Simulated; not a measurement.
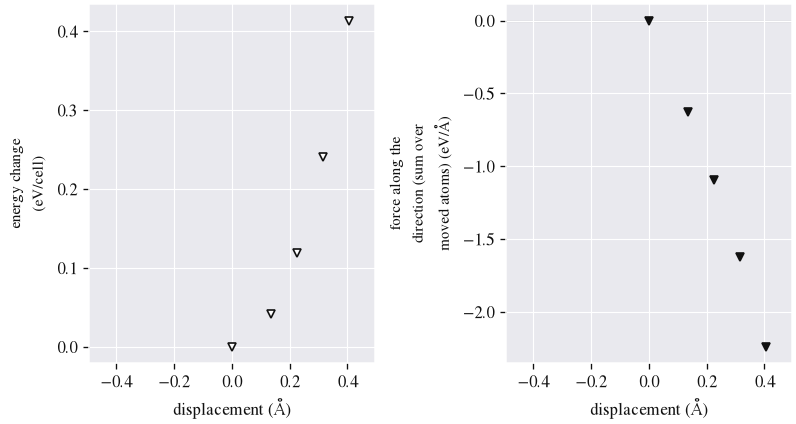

The plot gives the computed energy change and force along the direction (sum over moved atoms) against displacement for CaF₂, space group Fm-3m (No. 225).

The given structure:
```yaml
crystal:
  lattice:
    - [5.51044, 0.00000, 0.00000]
    - [0.00000, -5.51044, 0.00000]
    - [0.00000, 0.00000, -5.51044]
  atoms:
    - { symbol: Ca, position: [0.00000, 0.00000, 0.00000] }
    - { symbol: Ca, position: [0.50000, 0.50000, 0.00000] }
    - { symbol: Ca, position: [0.50000, 0.00000, 0.50000] }
    - { symbol: Ca, position: [0.00000, 0.50000, 0.50000] }
    - { symbol: F, position: [0.25000, 0.25000, 0.25000] }
    - { symbol: F, position: [0.75000, 0.75000, 0.25000] }
    - { symbol: F, position: [0.75000, 0.25000, 0.75000] }
    - { symbol: F, position: [0.25000, 0.75000, 0.75000] }
    - { symbol: F, position: [0.75000, 0.75000, 0.75000] }
    - { symbol: F, position: [0.25000, 0.25000, 0.75000] }
    - { symbol: F, position: [0.25000, 0.75000, 0.25000] }
    - { symbol: F, position: [0.75000, 0.25000, 0.25000] }
```

Computed with an electronic-structure code: one atom of a crystal moved along a line, all else fixed, by plane-wave density functional theory with PAW datasets, free energies less that of the undisturbed cell; scalar-relativistic. Level: PBE, no spin polarisation.

wave cutoff 420 eV; k mesh 4×4×4; occupations Gaussian; smearing width 0.05 eV; k shift (0, 0, 0) (mesh steps); start relaxed; moved atom 5; direction (0.7071, 0.7071, 0) (Cartesian unit vector).

The points at displacement −0.36, −0.18, 0.09, 0.27 and 0.45 follow from computed ones by symmetry.

The points at displacement −0.450 Å, −0.360 Å, −0.270 Å, −0.180 Å, −0.090 Å, 0.090 Å, 0.180 Å, 0.270 Å, 0.360 Å and 0.450 Å are left out of the plot. What values does the calculation give there?

```
displacement (Å)  energy change (eV/cell)  force along the direction (sum over moved atoms) (eV/Å)
          -0.450                   0.5222                                                     2.59
          -0.360                   0.3202                                                     1.92
          -0.270                   0.1739                                                     1.35
          -0.180                   0.0753                                                     0.85
          -0.090                   0.0185                                                     0.41
           0.090                   0.0185                                                    -0.41
           0.180                   0.0753                                                    -0.85
           0.270                   0.1739                                                    -1.35
           0.360                   0.3202                                                    -1.92
           0.450                   0.5222                                                    -2.59
```

Run times: 10 of the runs behind this (PBE single point; inputs of 12 atoms) took 7.9 to 26 s of wall time each (median 18 s), on one thread of AMD EPYC 7R43 (Zen 3). Launch command: `dft run input.yaml --threads 1 --pin off --max-ram 2560MiB --backend cpu --events-out ev --progress --plain --runs-dir out`. The hosts were shared, so the times are rough. The program was a development build.
